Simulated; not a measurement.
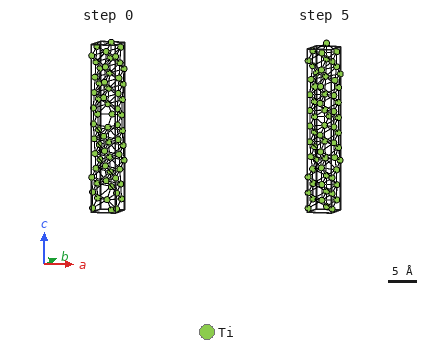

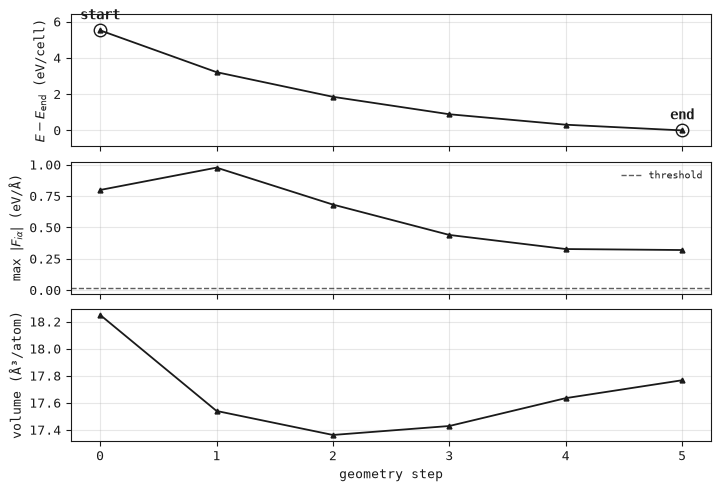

First and last geometry of a relaxation of an interface cell of composition Ti, with the history of the run. The picture is a ball-and-stick view of the cell of the calculation (origin shifted), seen slightly off an axis.

Case: symmetric tilt boundary Sigma 11 (3 3 2), mirror on a plane, shift [0, 0].

Level of theory: DFT PBE, scalar-relativistic, plane waves, PAW.

Input
```yaml
crystal:
  lattice:
    - [4.6039800672, 0.0, 0.0]
    - [0.0, 5.3986451663, 0.0]
    - [0.0, 0.0, 30.8393488507]
  atoms:
    - { symbol: Ti, position: [0.0, 0.0, 0.0] }
    - { symbol: Ti, position: [0.0, 0.5454545455, 0.0450123713] }
    - { symbol: Ti, position: [0.5, 0.3636363636, 0.1125309282] }
    - { symbol: Ti, position: [0.5, 0.9090909091, 0.1575432995] }
    - { symbol: Ti, position: [0.0, 0.1818181818, 0.1800494851] }
    - { symbol: Ti, position: [0.0, 0.7272727273, 0.2250618564] }
    - { symbol: Ti, position: [0.5, 1.0, 0.247568042] }
    - { symbol: Ti, position: [0.5, 0.5454545455, 0.2925804133] }
    - { symbol: Ti, position: [0.0, 0.3636363636, 0.3600989702] }
    - { symbol: Ti, position: [0.0, 0.9090909091, 0.4051113415] }
    - { symbol: Ti, position: [0.5, 0.1818181818, 0.4276175272] }
    - { symbol: Ti, position: [0.5, 0.7272727273, 0.497568042] }
    - { symbol: Ti, position: [0.5, 0.2727272727, 0.997568042] }
    - { symbol: Ti, position: [0.5, 0.8181818182, 0.0675185569] }
    - { symbol: Ti, position: [0.0, 0.0909090909, 0.0900247426] }
    - { symbol: Ti, position: [0.0, 0.6363636364, 0.1350371138] }
    - { symbol: Ti, position: [0.5, 0.4545454545, 0.2025556708] }
    - { symbol: Ti, position: [0.0, 0.2727272727, 0.2700742277] }
    - { symbol: Ti, position: [0.0, 0.8181818182, 0.315086599] }
    - { symbol: Ti, position: [0.5, 0.0909090909, 0.3375927846] }
    - { symbol: Ti, position: [0.5, 0.6363636364, 0.3826051559] }
    - { symbol: Ti, position: [0.0, 0.4545454545, 0.4501237128] }
    - { symbol: Ti, position: [0.0, 0.5454545455, 0.9501237128] }
    - { symbol: Ti, position: [0.5, 0.3636363636, 0.8826051559] }
    - { symbol: Ti, position: [0.5, 0.9090909091, 0.8375927846] }
    - { symbol: Ti, position: [0.0, 0.1818181818, 0.815086599] }
    - { symbol: Ti, position: [0.0, 0.7272727273, 0.7700742277] }
    - { symbol: Ti, position: [0.5, 1.0, 0.747568042] }
    - { symbol: Ti, position: [0.5, 0.5454545455, 0.7025556708] }
    - { symbol: Ti, position: [0.0, 0.3636363636, 0.6350371138] }
    - { symbol: Ti, position: [0.0, 0.9090909091, 0.5900247426] }
    - { symbol: Ti, position: [0.5, 0.1818181818, 0.5675185569] }
    - { symbol: Ti, position: [0.5, 0.8181818182, 0.9276175272] }
    - { symbol: Ti, position: [0.0, 0.0909090909, 0.9051113415] }
    - { symbol: Ti, position: [0.0, 0.6363636364, 0.8600989702] }
    - { symbol: Ti, position: [0.5, 0.4545454545, 0.7925804133] }
    - { symbol: Ti, position: [0.0, 0.2727272727, 0.7250618564] }
    - { symbol: Ti, position: [0.0, 0.8181818182, 0.6800494851] }
    - { symbol: Ti, position: [0.5, 0.0909090909, 0.6575432995] }
    - { symbol: Ti, position: [0.5, 0.6363636364, 0.6125309282] }
    - { symbol: Ti, position: [0.0, 0.4545454545, 0.5450123713] }
    - { symbol: Ti, position: [0.0, 1.0, 0.5] }
basis:
  ecutwfc: 420
kpoints:
  mp_grid: { grid: [8, 6, 2] }
hamiltonian:
  xc: pbe
scf:
  occupations: { method: gaussian, width: 0.1 }
output:
  forces: true
  stress: true
  eigenvalues: true
relax:
  adjacent_minimum: "off"
  f_tol: 0.02
  max_steps: 60
  cell: { fix: [a, b, alpha, beta, gamma], stress_tol: 0.1 }
```

Command:
```bash
dft run input.yaml --threads 4 --pin off --max-ram 11264MiB --backend cpu --events-out ev --progress --plain --runs-dir out
```

Read the history and describe the run.

The run was cut off at its time limit before the relaxation converged, so the last structure is only a point on the way. The largest moves relative to the cell, 0.83 Å, are those of Ti11, Ti14, Ti32 and Ti33. Ti33 goes along [0 3 1]. The volume changes by −2.6 %, with a unchanged at 4.604 Å, b unchanged at 5.399 Å, c 30.839 → 30.023 Å (−2.6 %). Among the contacts that change: Ti11–Ti32 4.314 → 2.808 Å, Ti14–Ti16 3.256 → 4.078 Å, Ti33–Ti35 3.256 → 4.072 Å, Ti12–Ti40 3.579 → 2.923 Å. New near contacts form: Ti11–Ti32 (4.31 → 2.81 Å), Ti12–Ti21 (3.58 → 2.93 Å), Ti12–Ti32 (3.65 → 3.04 Å), Ti12–Ti40 (3.58 → 2.92 Å). The energy falls by 5.521 eV per cell of the calculation in 5 geometry steps. The largest force component goes from 0.8 to 0.32 eV/Å. Pressure: −3.42 GPa at the start and −2.00 GPa at the end. Cost: 15 min on 4 threads of AMD EPYC 9R45 96-Core Processor (Zen 5), on a shared host, peak memory 8.3 GiB.
